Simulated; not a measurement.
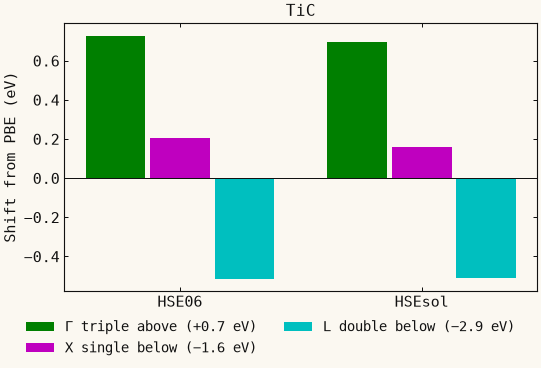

Levels near the Fermi level of rocksalt TiC, space group Fm-3m, 2 atoms in the primitive cell (cubic a = 4.331 Å), a metal, by three methods on one cell, as shifts from PBE. Each level is counted from the Fermi level of its run and named by k point, degeneracy (spin aside) and side; the legend gives its PBE energy.

> Which method departs most from PBE, and how?

HSE06: it moves Γ triple above by +0.73 eV, X single below by +0.20 eV and L double below by −0.51 eV.

| method | Γ triple above (eV) | X single below (eV) | L double below (eV) |
| --- | --- | --- | --- |
| PBE | 0.74 | −1.57 | −2.85 |
| HSE06 | 1.47 | −1.37 | −3.37 |
| HSEsol | 1.44 | −1.41 | −3.37 |

Settings. PBE: built-in PAW, 8×8×8 k mesh, 420 eV cutoff, Fermi-Dirac smearing of 0.05 eV. HSE06: built-in PAW, 6×6×6 k mesh, 420 eV cutoff, Fermi-Dirac smearing of 0.05 eV. HSEsol: built-in PAW, 6×6×6 k mesh, 420 eV cutoff, Fermi-Dirac smearing of 0.05 eV. No run carries moments or holds spin-orbit coupling.

The cell is a database's computed one. HSE06 and HSEsol: the k mesh is coarse, so the values aren't converged, least of all with exact exchange. HSE06 and HSEsol: the PAW data sets were made with another functional. PBE: the k mesh is thin for a metal, so its Fermi level is uncertain by some hundredths of an eV. The meshes or smearings differ, which moves the Fermi levels by some hundredths of an eV or more.

Wall times with 2 atoms in the input: PBE single point, 0.48 s on 2 threads of Arm Neoverse V1; HSE06 single point, 21 s on one NVIDIA H100 GPU, with 2 threads of AMD EPYC 7R13 (Zen 3); HSEsol band structure, 69 s on 2 threads of Arm Neoverse V2. The times give a sense of scale, and aren't a controlled comparison. The hosts were shared, so the times are rough. The program was a development build.
